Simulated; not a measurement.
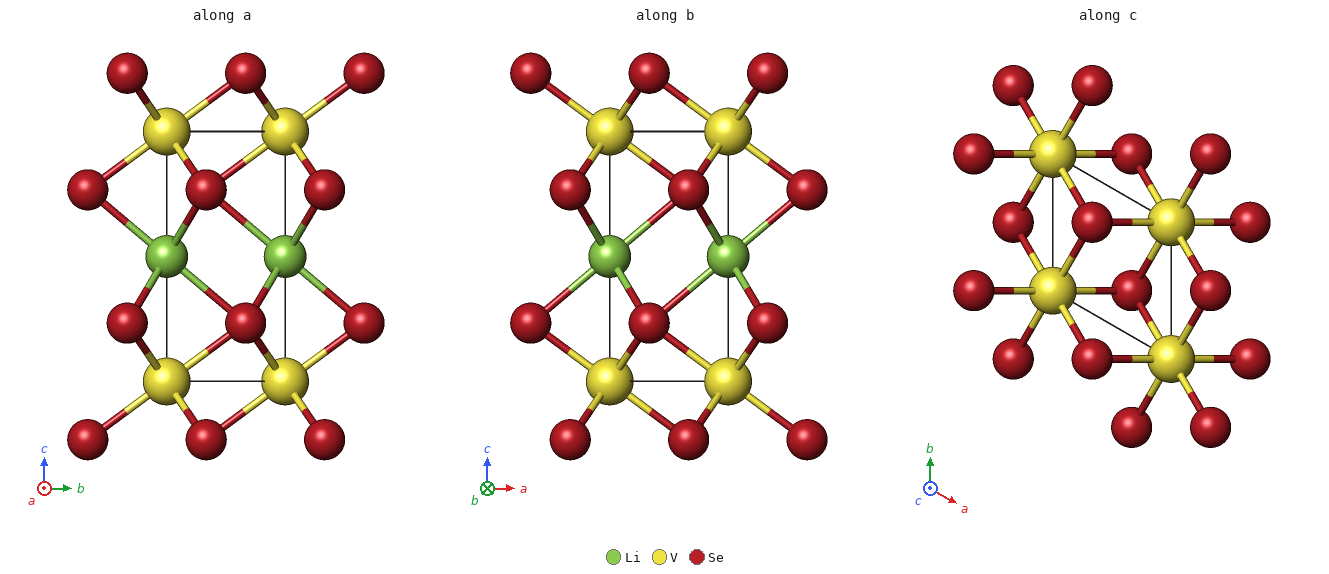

We look at a ball-and-stick model of the crystal along the a axis, along the b axis and along the c axis. The parallelepiped is the conventional unit cell. Some atoms of the next cells are drawn as well.

Treated as bonds: Li–Se up to 3.22 Å, Se–V up to 3.20 Å (cut-off distances).

The composition is LiVSe2.

### What lies around V?

Six Se in an octahedral arrangement.

### What are the neighbours of Se?

Three Li and three V in a trigonal prismatic arrangement.

### What is the topology of the bonding, in broad terms?

With all bonds counted the structure is a three-dimensional framework. Leaving out the bonds to Li, what remains is VSe2 layers parallel to (001).

The structure was taken from a structure listed in the Materials Project. Earlier steps of the study, as a rule a relaxation of our own, may have changed the cell and positions, so they can lie some per cent off the listed ones. The program was used for an electronic-structure calculation on it.

Time and hardware: the PBE single point behind this (4 atoms in its input) needed 12 s of wall time on one thread of Intel Xeon Platinum 8581C (Emerald Rapids), with a peak memory of 0.65 GiB. The host was shared with other jobs. The program was a development build.
